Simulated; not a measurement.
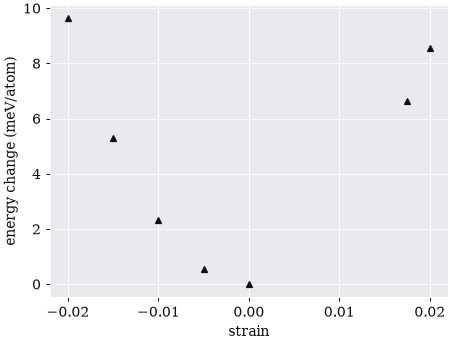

The figure shows the energy change against strain for ZnS, space group P6_3mc (No. 186).

Starting cell:
```
CELL_PARAMETERS angstrom
3.84549 0.00000 0.00000
-1.92275 3.33029 0.00000
0.00000 0.00000 6.30533
ATOMIC_POSITIONS crystal
Zn 0.33333 0.66667 0.00522
Zn 0.66667 0.33333 0.50522
S 0.33333 0.66667 0.37978
S 0.66667 0.33333 0.87978
```

Method: homogeneous strain of a crystal along one Voigt pattern with engineering shear, fractional coordinates fixed, by plane-wave density functional theory with PAW datasets, free energies less that of the undisturbed cell; scalar-relativistic. Level: PBE, no spin polarisation.

wave cutoff 420 eV; k mesh 12×12×4; occupations Gaussian; smearing width 0.05 eV; k shift (0, 0, 0) (mesh steps); start relaxed; strain pattern (1, 1, 0, 0, 0, 0) (xx yy zz yz xz xy with engineering shear).

The points at strain 0.0050, 0.0100 and 0.0150 are left out of the plot. What values does the calculation give there?

```csv
strain,energy change (meV/atom)
0.0050,0.57
0.0100,2.23
0.0150,4.91
```

Timing: 9 of the runs behind this (PBE single point; inputs of 4 atoms) took 7.8 to 11 s of wall time each (median 8.1 s), on one thread of Arm Neoverse V2. Launch command: `dft run input.yaml --threads 1 --pin off --max-ram 2560MiB --backend cpu --events-out ev --progress --plain --runs-dir out`. The hosts were shared with other jobs. The program was a development build.
